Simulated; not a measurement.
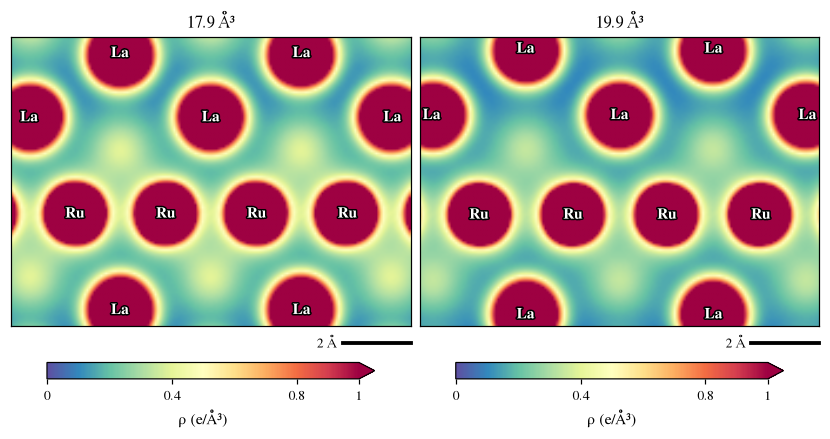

LaRu2. The valence electron density of cells scaled evenly to different volumes (given per atom above each panel), on the (101̄) plane of each (indices in the axes of the cell below), at one length scale and on one colour scale.

All numbers below come from an electronic-structure code, Kohn-Sham DFT of a periodic cell, PBE, built-in PAW.

The density is the valence pseudo-density of a PAW calculation; it isn't the true density close to the nuclei.

The largest cell:

```
CELL_PARAMETERS angstrom
0.00000 3.90573 3.90573
3.90573 0.00000 3.90573
3.90573 3.90573 0.00000
ATOMIC_POSITIONS crystal
La 0.75000 0.75000 0.75000
La 0.50000 0.50000 0.50000
Ru 0.12500 0.62500 0.12500
Ru 0.12500 0.12500 0.62500
Ru 0.62500 0.12500 0.12500
Ru 0.12500 0.12500 0.12500
```

| volume (Å³/atom) | Ru–Ru contact in the plane (Å) | ρ at its midpoint (e/Å³) | pressure (GPa) | 
| --- | --- | --- | --- |
| 17.95 | 2.670 | 0.394 | 10.4 | 
| 18.71 | 2.708 | ? | ? | 
| 19.86 | 2.762 | 0.340 | −5.0 | 

Estimate the missing row, and compare with the calculation.

Over the known rows ln ρ falls by 1.60 per Å of Ru–Ru distance (the line through the two), which gives 0.371 e/Å³ at 2.708 Å; the calculation gives 0.374 e/Å³. For the pressure, a straight line in volume between the neighbouring rows gives 4.3 GPa; the calculation gives 3.2, lower because pressure rises ever faster on compression.

Time and hardware: 3 timed runs behind this (PBE single point; inputs of 6 atoms) took 1.1 to 1.3 s of wall time each, on 2 threads of AMD EPYC 9B45 (Zen 5). Launch command: `dft run input.yaml --threads 2 --pin off --max-ram 5120MiB --backend cpu --events-out ev --progress --plain --runs-dir out`. The hosts were shared with other jobs. The program was a development build.
